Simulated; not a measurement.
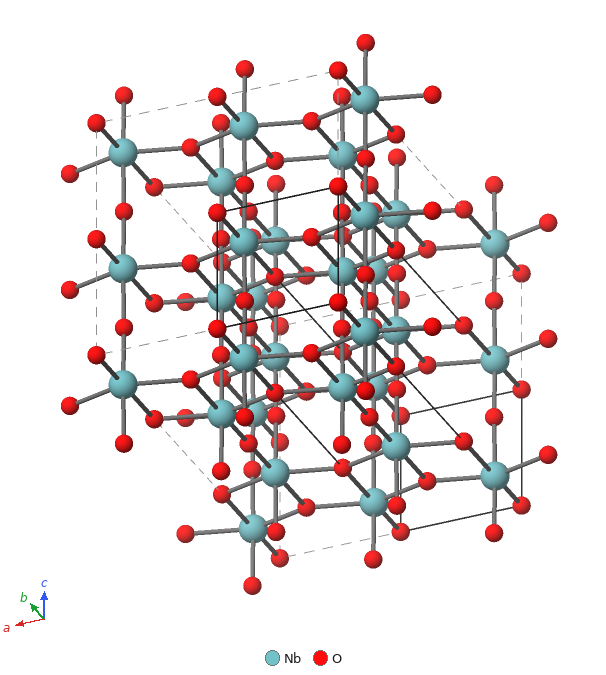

Ball-and-stick drawing of the structure, looking from a general direction. Shown are 2×1×2 repeats of the conventional unit cell, one of them outlined in solid lines. A few atoms beyond the faces are included.

Nb$_{2}$O$_{5}$, space group Cmmm (No. 65), a = 3.83 Å, b = 13.09 Å, c = 3.86 Å, α = 90.00°, β = 90.00°, γ = 90.00°.

Calculation details: unnamed code, DFT r2SCAN, scalar-relativistic, plane waves, PAW; a 500 eV plane-wave basis, k-points about 0.24 Å⁻¹ apart, Gaussian smearing of 0.02 eV, no spin polarisation.

Metal or not?

A semiconductor at this level, with a gap of 1.97 eV on the k-mesh (the true edges may lie between mesh points, so the gap can be somewhat smaller).

Its origin is a structure listed in the Materials Project, with elements exchanged, so it need not be a known form of the compound. Atoms and cell were optimised with the program, DFT r2SCAN, scalar-relativistic, plane waves, PAW.

Timing: the r2SCAN cell relaxation behind this (14 atoms in its input) took 2.6 min of wall time on 2 threads of Intel Xeon at 2.5 GHz (Skylake/Cascade Lake), with a peak memory of 1.2 GiB. The host was shared, so the time is rough. The program was a development build.
